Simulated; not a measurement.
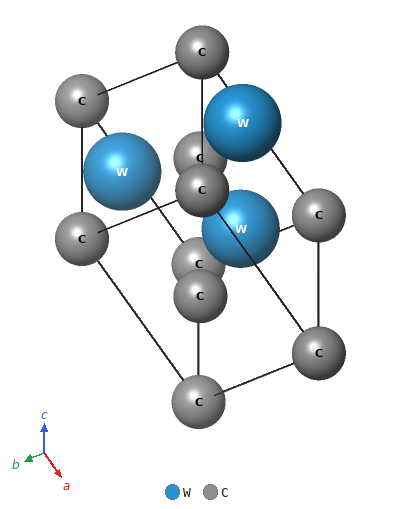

The image is a spheres-only drawing of a crystal, viewed from a general direction. Thin lines show the conventional unit cell, with boundary atoms drawn in all their periodic places.

WC, space group Cm (No. 8), a = 4.36 Å, b = 4.36 Å, c = 3.09 Å, α = 90.00°, β = 135.00°, γ = 90.00°.

Results below were computed with DFT r2SCAN, scalar-relativistic, plane waves, PAW; the settings were E_cut = 500 eV, k-points about 0.10 Å⁻¹ apart, Gaussian smearing of 0.15 eV, no spin polarisation.

Is it conducting or gapped at this level?

Answer. No gap: in this calculation bands cross the Fermi level.

What is the computed pressure?

Answer. The computed pressure is 44.1 GPa (compressed: it would expand). The stress isn't hydrostatic: its largest component is 111.8 GPa in size.

Starting structure: a structure listed in the Materials Project. The cell was then strained or its atoms displaced on purpose. The program was used for an electronic-structure calculation on it.

At this level of theory the cell isn't at rest (compressed, at 44 GPa and force components up to 7.6 eV/Å), so its distances can differ from those at equilibrium, the more so the softer the solid.

Time and hardware: the r2SCAN single point behind this (2 atoms in its input) took 3.2 min (wall time) on 2 threads of Intel Xeon Platinum 8259CL (Skylake/Cascade Lake), with a peak memory of 1.7 GiB. Launch command: `dft run input.yaml --threads 2 --pin off --max-ram 5120MiB --backend cpu --events-out ev --progress --plain --runs-dir out`. The host was shared with other jobs. The program was a development build.
